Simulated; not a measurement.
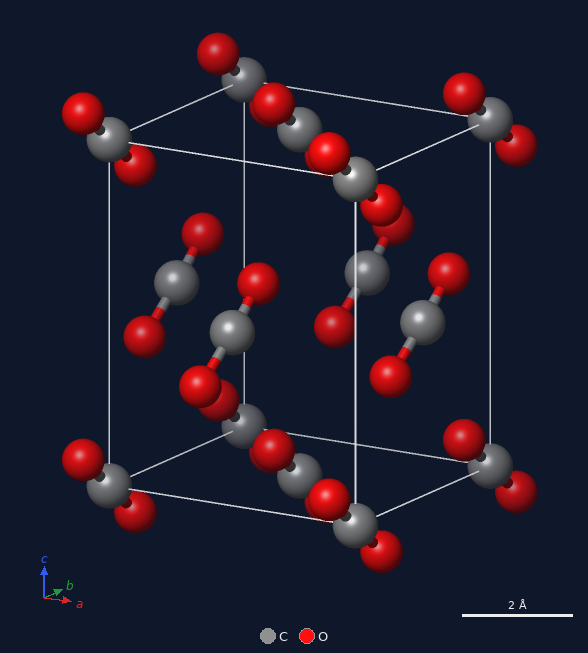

The crystal in a ball-and-stick representation, seen from a general direction. Lines trace the edges of the drawn cell (a repeat of the simulation cell). Finite groups of bonded atoms are drawn whole.

Bonding distances used: C–O up to 1.65 Å (cut-off distances).

The composition is CO2.

### Give the coordination environment of O.

Each O has one C at about 1.2 to 1.3 Å.

### Describe the environment of the C atoms.

Two O in a nearly linear arrangement at about 1.2 to 1.3 Å.

### Is the bonded network molecular, chain-like, layered or three-dimensional?

The bonds build separate CO2 groups.

It derives from a structure listed in the Materials Project. The cell was then strained or its atoms displaced on purpose. It was run through an electronic-structure code as a DFT input.

At this level of theory the cell isn't at rest (force components up to 4.9 eV/Å), so its distances can differ from those at equilibrium, the more so the softer the solid.

Time and hardware: the PBE single point behind this (6 atoms in its input) took 11 s (wall time) on one thread (processor not recorded). The program was a development build.
